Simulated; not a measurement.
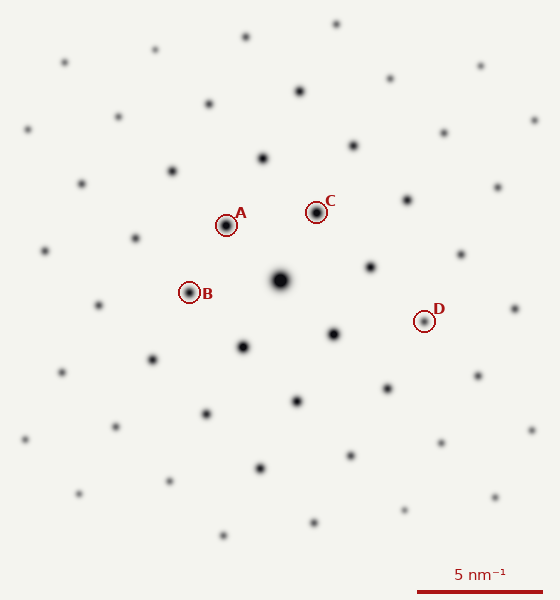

Kinematic zone-axis pattern, calculated for 80 keV electrons with B = 0.5 Å². The zone axis points towards the electron source and the pattern is seen from the source side.

The sample is AgIO4, space group I4_1/a (No. 88), a = 5.464 Å, c = 12.228 Å. Structure: a calculation's input based on an entry of the Crystallography Open Database (the cell may be rescaled by a few per cent).

```cif
data_structure
_symmetry_space_group_name_H-M 'I4_1/a:1'
_symmetry_Int_Tables_number 88
_cell_length_a 5.4642
_cell_length_b 5.4642
_cell_length_c 12.2277
_cell_angle_alpha 90.000
_cell_angle_beta 90.000
_cell_angle_gamma 90.000
_cell_volume 365.09
loop_
_atom_site_label
_atom_site_type_symbol
_atom_site_symmetry_multiplicity
_atom_site_Wyckoff_symbol
_atom_site_fract_x
_atom_site_fract_y
_atom_site_fract_z
_atom_site_occupancy
O1 O 16 f 0.88000 0.70000 0.32500 1
Ag1 Ag 4 b 0.50000 0.50000 0.00000 1
I1 I 4 a 0.00000 0.50000 0.25000 1
```

Spot A is indexed -1 -1 2 and spot B 0 -2 0.

**What are the indices of the remaining marked spots?**

C = A − B = -1 1 2 (d = 3.266 Å). D = −A − B = 1 3 -2 (d = 1.663 Å).

**Which zone axis is this?**

The cross product of A and B is parallel to [201]; every spot obeys hu + kv + lw = 0.

**What are the spacings of A and B and the angle between them?**

d(A) = 3.266 Å, d(B) = 2.732 Å, and the angle is 53.3°.
